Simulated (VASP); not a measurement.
## Band-structure calculation, with input and output: ZnCdS2

ZnCdS2 (4 atoms in the cell), computed with DFT, PBE, plane waves, PAW (VASP 6.6.1).

The structure derives from a Materials Project entry. The geometry comes from this level: r2SCAN (a point of a series of strains).

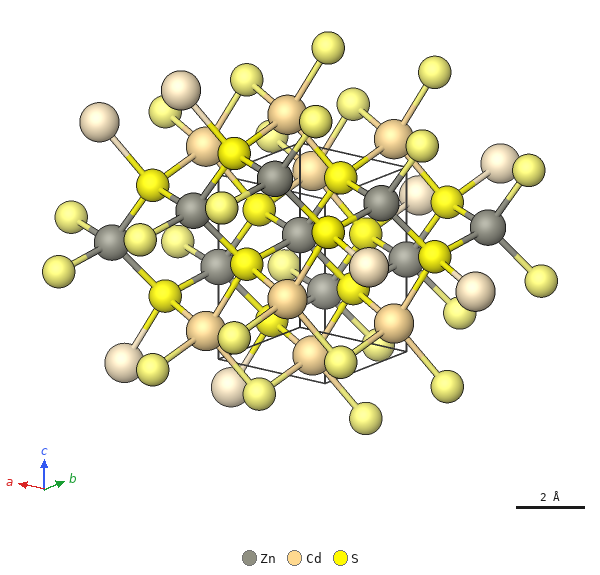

**Figure 1.** The structure as given in the input (ball-and-stick view of the cell of the calculation, repeated 2 × 2 × 1, seen at an oblique angle; neighbours outside the cell are drawn fainter). Near neighbours in the crystal (not all of them lie inside the picture): Zn has 4 S at 2.35 Å; Cd has 4 S at 2.53 Å; S has 2 Cd at 2.53 Å and 2 Zn at 2.35 Å.

### INCAR
```
ENCUT = 520.000000
SIGMA = 0.020000
EDIFF = 1.00e-07
GGA = PE
PREC = Accurate
IBRION = -1
ISIF = 2
ISMEAR = -1
NBANDS = 26
NELM = 120
NSW = 0
LASPH = .TRUE.
LCHARG = .FALSE.
LWAVE = .FALSE.
LREAL = .FALSE.
```

### KPOINTS
```
KPOINTS created by Atomic Simulation Environment
0
Gamma
6 6 4
0 0 0
```

### KPOINTS_OPT
```
special points
6
Reciprocal
0.0000000000 0.0000000000 0.0000000000 1
0.0000000000 0.5000000000 0.0000000000 1
0.5000000000 0.5000000000 0.0000000000 1
0.0000000000 0.0000000000 0.5000000000 1
0.0000000000 0.5000000000 0.5000000000 1
0.5000000000 0.5000000000 0.5000000000 1
```

### POSCAR
```
Zn Cd S
 1.0000000000000000
     3.9570878725964937    0.0000000000000000   -0.0000000000000000
     0.0000000000000000    3.9570878725964937    0.0000000000000000
    -0.0000000000000000    0.0000000000000000    5.7008858472882045
 Zn  Cd  S
   1   1   2
Cartesian
  0.0000000000000000  0.0000000000000000  2.8504429236441027
  1.9785439362982469  1.9785439362982469  0.0000000000000000
  1.9785439362982469  0.0000000000000000  1.5732352372504232
  0.0000000000000000  1.9785439362982469  4.1276506100377821
```

Command:
```bash
mpirun -np 1 vasp_std
```

### OSZICAR
```
N       E                     dE             d eps       ncg     rms          rms(c)
DAV:   1     0.265224078276E+03    0.26522E+03   -0.17183E+04  1560   0.146E+03
DAV:   2     0.825360351421E+01   -0.25697E+03   -0.24599E+03  1624   0.345E+02
DAV:   3    -0.134809636557E+02   -0.21735E+02   -0.21542E+02  1876   0.102E+02
DAV:   4    -0.139015551862E+02   -0.42059E+00   -0.41976E+00  1790   0.140E+01
DAV:   5    -0.139078821724E+02   -0.63270E-02   -0.63262E-02  1874   0.172E+00    0.105E+01
DAV:   6    -0.129237584108E+02    0.98412E+00   -0.16898E+00  2208   0.286E+01    0.806E+00
DAV:   7    -0.129197827227E+02    0.39757E-02   -0.11381E+00  1728   0.735E+00    0.405E+00
DAV:   8    -0.129127833159E+02    0.69994E-02   -0.11467E-01  1702   0.389E+00    0.731E-01
DAV:   9    -0.129119720350E+02    0.81128E-03   -0.82016E-03  1738   0.112E+00    0.223E-01
DAV:  10    -0.129121511708E+02   -0.17914E-03   -0.16638E-03  1842   0.393E-01    0.930E-02
DAV:  11    -0.129123799470E+02   -0.22878E-03   -0.48091E-04  1646   0.236E-01    0.668E-02
DAV:  12    -0.129123923933E+02   -0.12446E-04   -0.89822E-05  1670   0.935E-02    0.811E-03
DAV:  13    -0.129123948536E+02   -0.24603E-05   -0.11677E-05  1836   0.261E-02    0.907E-03
DAV:  14    -0.129123955099E+02   -0.65629E-06   -0.96456E-07  1652   0.649E-03    0.212E-03
DAV:  15    -0.129123955180E+02   -0.80654E-08   -0.14320E-07  1422   0.337E-03
   1 F= -.12912396E+02 E0= -.12912396E+02  d E =-.709200E-12
       N       E                     dE             ncg
DAV:   1     0.267597537954E+04   -0.45632E+04      312
DAV:   2     0.116386099279E+04   -0.15121E+04      336
DAV:   3     0.104131631663E+04   -0.12254E+03      358
DAV:   4     0.103898949692E+04   -0.23268E+01      370
DAV:   5     0.103895696001E+04   -0.32537E-01      370
DAV:   6     0.103895620257E+04   -0.75744E-03      360
DAV:   7     0.103895617966E+04   -0.22909E-04      378
DAV:   8     0.103895617891E+04   -0.75479E-06      360
DAV:   9     0.103895617889E+04   -0.22170E-07      256
```

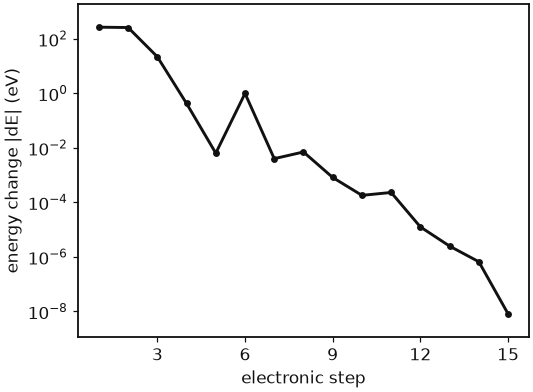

**Figure 2.** Convergence of the self-consistent field: energy change |dE| against the electronic step. It takes 15 electronic steps. The density is held fixed in the first few steps, and dE rises again when its update begins.

### Parts of OUTCAR
```
k-points           NKPTS =     30   k-points in BZ     NKDIM =     30   number of bands    NBANDS=     26

   NELECT =      36.0000    total number of electrons

   dimension x,y,z NGX =    30 NGY =   30 NGZ =   42
   dimension x,y,z NGXF=    60 NGYF=   60 NGZF=   84

  energy-cutoff  :      520.00
  volume of cell :       89.27
      direct lattice vectors                 reciprocal lattice vectors
     3.957087873  0.000000000  0.000000000     0.252711093  0.000000000  0.000000000
     0.000000000  3.957087873  0.000000000     0.000000000  0.252711093  0.000000000
     0.000000000  0.000000000  5.700885847     0.000000000  0.000000000  0.175411335

 k-points in reciprocal lattice and weights: KPOINTS created by Atomic Simulation Env
   0.00000000  0.00000000  0.00000000       0.007
   0.16666667  0.00000000  0.00000000       0.028
   0.33333333  0.00000000  0.00000000       0.028
   0.50000000  0.00000000  0.00000000       0.014
   0.16666667  0.16666667  0.00000000       0.028
   0.33333333  0.16666667  0.00000000       0.056
   0.50000000  0.16666667  0.00000000       0.028
   0.33333333  0.33333333  0.00000000       0.028
   0.50000000  0.33333333  0.00000000       0.028
   0.50000000  0.50000000  0.00000000       0.007
   0.00000000  0.00000000  0.25000000       0.014
   0.16666667  0.00000000  0.25000000       0.056
   0.33333333  0.00000000  0.25000000       0.056
   0.50000000  0.00000000  0.25000000       0.028
   0.16666667  0.16666667  0.25000000       0.056
   0.33333333  0.16666667  0.25000000       0.111
   0.50000000  0.16666667  0.25000000       0.056
   0.33333333  0.33333333  0.25000000       0.056
   0.50000000  0.33333333  0.25000000       0.056
   0.50000000  0.50000000  0.25000000       0.014
   0.00000000  0.00000000  0.50000000       0.007
   0.16666667  0.00000000  0.50000000       0.028
   0.33333333  0.00000000  0.50000000       0.028
   0.50000000  0.00000000  0.50000000       0.014
   0.16666667  0.16666667  0.50000000       0.028
   0.33333333  0.16666667  0.50000000       0.056
   0.50000000  0.16666667  0.50000000       0.028
   0.33333333  0.33333333  0.50000000       0.028
   0.50000000  0.33333333  0.50000000       0.028
   0.50000000  0.50000000  0.50000000       0.007

 E-fermi :   2.1611

 k-point     1 :       0.0000    0.0000    0.0000
  band No.  band energies     occupation
      1     -11.0611      2.00000
      2     -10.1532      2.00000
      3      -5.9430      2.00000
      4      -5.9430      2.00000
      5      -5.8203      2.00000
      6      -5.7829      2.00000
      7      -5.5941      2.00000
      8      -4.4376      2.00000
      9      -4.4376      2.00000
     10      -4.3565      2.00000
     11      -4.1566      2.00000
     12      -4.0992      2.00000
     13      -2.6375      2.00000
     14      -0.3876      2.00000
     15      -0.3876      2.00000
     16       1.5180      2.00000
     17       1.6864      2.00000
     18       1.6864      2.00000
     19       3.1357      0.00000
     20       5.2844      0.00000
     21       5.8733      0.00000
     22       8.1802      0.00000
     23       8.1827      0.00000
     24       8.1827      0.00000
     25      11.3642      0.00000
     26      12.9200      0.00000

 k-point     2 :       0.1667    0.0000    0.0000
  band No.  band energies     occupation
      1     -10.9542      2.00000
      2     -10.1591      2.00000
      3      -5.9665      2.00000
      4      -5.9349      2.00000
      5      -5.7637      2.00000
      6      -5.7257      2.00000
      7      -5.6183      2.00000
      8      -4.4607      2.00000
      9      -4.4374      2.00000
     10      -4.3045      2.00000
     11      -4.1182      2.00000
     12      -4.0846      2.00000
     13      -2.6188      2.00000
     14      -0.9211      2.00000
     15      -0.2163      2.00000
     16       0.5578      2.00000
     17       1.2626      2.00000
     18       1.6096      2.00000
     19       4.1231      0.00000
     20       5.6068      0.00000
     21       6.6047      0.00000
     22       7.8663      0.00000
     23       8.3758      0.00000
     24       8.5676      0.00000
     25      10.9869      0.00000
     26      11.7177      0.00000

 k-point     3 :       0.3333    0.0000    0.0000
  band No.  band energies     occupation
      1     -10.6883      2.00000
      2     -10.2139      2.00000
      3      -5.9517      2.00000
      4      -5.9179      2.00000
      5      -5.7174      2.00000
      6      -5.6660      2.00000
      7      -5.5974      2.00000
      8      -4.4613      2.00000
      9      -4.4374      2.00000
     10      -4.2039      2.00000
     11      -4.1543      2.00000
     12      -4.0435      2.00000
     13      -2.5949      2.00000
     14      -1.2583      2.00000
     15      -0.8956      2.00000
     16       0.2202      2.00000
     17       0.4252      2.00000
     18       1.3576      2.00000
     19       5.2830      0.00000
     20       6.0485      0.00000
     21       7.4386      0.00000
     22       8.0162      0.00000
     23       8.8036      0.00000
     24       8.8251      0.00000
     25      10.2317      0.00000
     26      10.4737      0.00000

 k-point     4 :       0.5000    0.0000    0.0000
  band No.  band energies     occupation
      1     -10.4440      2.00000
      2     -10.3476      2.00000
      3      -5.9119      2.00000
      4      -5.9090      2.00000
      5      -5.7266      2.00000
      6      -5.6898      2.00000
      7      -5.5273      2.00000
      8      -4.4375      2.00000
      9      -4.4013      2.00000
     10      -4.2049      2.00000
     11      -4.1715      2.00000
     12      -4.1305      2.00000
     13      -2.2883      2.00000
     14      -1.8194      2.00000
     15      -0.8339      2.00000
     16      -0.4008      2.00000
     17       0.6022      2.00000
     18       1.0653      2.00000
     19       5.9217      0.00000
     20       6.3081      0.00000
     21       7.6389      0.00000
     22       7.8690      0.00000
     23       8.7253      0.00000
     24       9.1449      0.00000
     25       9.3302      0.00000
     26       9.8794      0.00000

 k-point     5 :       0.1667    0.1667    0.0000
  band No.  band energies     occupation
      1     -10.8529      2.00000
      2     -10.1573      2.00000
      3      -5.9589      2.00000
      4      -5.9279      2.00000
      5      -5.7101      2.00000
      6      -5.6982      2.00000
      7      -5.6406      2.00000
      8      -4.4496      2.00000
      9      -4.4423      2.00000
     10      -4.2693      2.00000
     11      -4.1423      2.00000
     12      -4.0353      2.00000
     13      -2.5925      2.00000
     14      -0.7780      2.00000
     15      -0.7363      2.00000
     16       0.1899      2.00000
     17       1.0296      2.00000
     18       1.1327      2.00000
     19       4.8032      0.00000
     20       6.4164      0.00000
     21       6.8461      0.00000
     22       7.0813      0.00000
     23       8.9986      0.00000
     24       9.1546      0.00000
     25      10.2856      0.00000
     26      10.4267      0.00000

 [... the levels of 24 k-points are left out ...]

 k-point    30 :       0.5000    0.5000    0.5000
  band No.  band energies     occupation
      1     -10.1735      2.00000
      2     -10.1735      2.00000
      3      -5.8454      2.00000
      4      -5.7046      2.00000
      5      -5.6462      2.00000
      6      -5.5308      2.00000
      7      -5.5308      2.00000
      8      -4.3284      2.00000
      9      -4.3230      2.00000
     10      -4.1666      2.00000
     11      -3.9628      2.00000
     12      -3.9628      2.00000
     13      -3.0757      2.00000
     14      -1.9598      2.00000
     15      -0.8741      2.00000
     16      -0.7929      2.00000
     17      -0.7929      2.00000
     18      -0.6842      2.00000
     19       7.0859      0.00000
     20       7.1966      0.00000
     21       7.1966      0.00000
     22       7.5431      0.00000
     23       8.9733      0.00000
     24       8.9733      0.00000
     25       9.5587      0.00000
     26       9.8826      0.00000

  Total        1.1325209      1.1325209      1.1187942      0.0000000      0.0000000      0.0000000
  in kB       20.3265215     20.3265215     20.0801547      0.0000000      0.0000000      0.0000000
  external PRESSURE =      20.2443993 kB  Pullay stress =       0.0000000 kB

 POSITION                                       TOTAL-FORCE (eV/Angst)
 -----------------------------------------------------------------------------------
      0.00000      0.00000      2.85044        -0.000000     -0.000000      0.000000
      1.97854      1.97854      0.00000         0.000000      0.000000      0.000000
      1.97854      0.00000      1.57324         0.000000     -0.000000     -0.008034
      0.00000      1.97854      4.12765         0.000000     -0.000000      0.008034
 -----------------------------------------------------------------------------------
    total drift:                                0.000000      0.000000      0.000000

  FREE ENERGIE OF THE ION-ELECTRON SYSTEM (eV)
  ---------------------------------------------------
  free  energy   TOTEN  =       -12.9123955180 eV

  energy  without entropy=      -12.9123955180  energy(sigma->0) =      -12.91239552
```

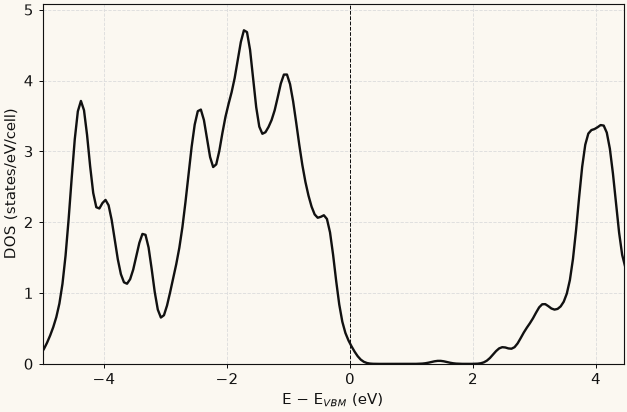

**Figure 3.** Density of states (the curve is built from the levels of the k mesh with Gaussians 0.3 eV wide, which also blur the band edges), with energies from the valence-band top. There is a gap of 1.45 eV on the k-point mesh. Small ripples come from the finite k-point mesh.

### Summary

- outcome: converged
- space group (tolerance 0.01 Å): P-4m2 (115)
- electrons treated: 36
- free energy: −12.9124 eV
- Fermi energy: 2.161 eV
- band gap: 1.45 eV
- pressure: 2.02 GPa
- largest force (length of the vector): 0.008 eV/Å
- hardware: 1 CPU thread, shared host
- wall time: 58 s
- peak memory: 0.25 GiB

Hardware: one MPI rank of Intel Xeon Platinum 8488C. The machine was shared with other jobs.
